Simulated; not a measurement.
# Single-point calculation of MgO

MgO (Cmcm, 4 atoms in the cell), set up with DFT, PBE, plane waves, PAW.

The structure derives from a Materials Project entry.

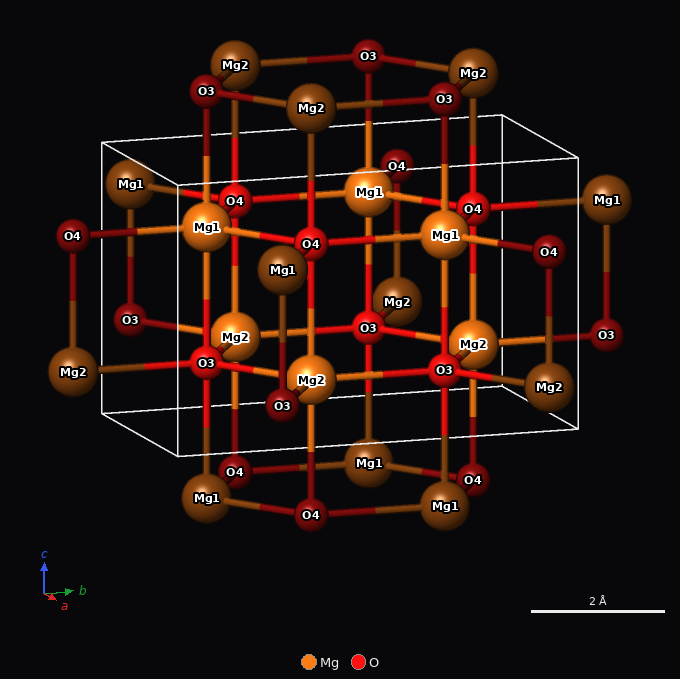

Fig. 1: The structure as given in the input (ball-and-stick view of the cell 2 times as large as that of the calculation, set on its symmetry axes, seen slightly off an axis; neighbours outside the cell are drawn fainter; atoms are numbered from 1 in the order of the input).

### The input
```yaml
crystal:
  lattice:
    - [3.4863778627, 0.0, 0.0]
    - [-1.7431889314, 3.2004493041, 0.0]
    - [0.0, 0.0, 4.17804122]
  atoms:
    - { symbol: Mg, position: [0.6666666667, 0.3333333333, 0.75], spin: 2.0 }
    - { symbol: Mg, position: [0.3333333333, 0.6666666667, 0.25] }
    - { symbol: O, position: [0.6666666667, 0.3333333333, 0.25] }
    - { symbol: O, position: [0.3333333333, 0.6666666667, 0.75] }
basis:
  ecutwfc: 420
kpoints:
  mp_grid: { grid: [6, 6, 6] }
hamiltonian:
  xc: pbe
scf:
  occupations: { method: gaussian, width: 0.05 }
  max_iter: 50
output:
  forces: true
  eigenvalues: true
  stress: true
```

Hardware: 1 thread of Intel Xeon @ 2.50GHz (Skylake/Cascade Lake), 189 GiB of memory available, shared host.

Launch command:
```bash
dft run input.yaml --threads 1 --pin off --max-ram 2560MiB --backend cpu --events-out ev --progress --plain --runs-dir out
```

### Log
```
Error: inconsistent input (magnetization.spin_polarized): false but per-atom `spin:`, `per_species`, `initial_magnetization`, `magnetic_field`, or `spin_locking` is set
```

### Outcome

- outcome: refused by the program
- space group (tolerance 0.01 Å): Cmcm (63)

### Diagnosis

The input was spoiled on purpose: a moment without spin polarisation (`magnetization` and `crystal.atoms[0].spin`). The program refused the input: “inconsistent input (magnetization.spin_polarized): false but per-atom `spin:`, `per_species`, `initial_magnetization`, `magnetic_field`, or `spin_locking` is set”

The run behind this (4 atoms in its input) lasted 0.04 s of wall time on one thread of Intel Xeon at 2.5 GHz (Skylake/Cascade Lake). The machine was shared with other jobs. The program was a development build.
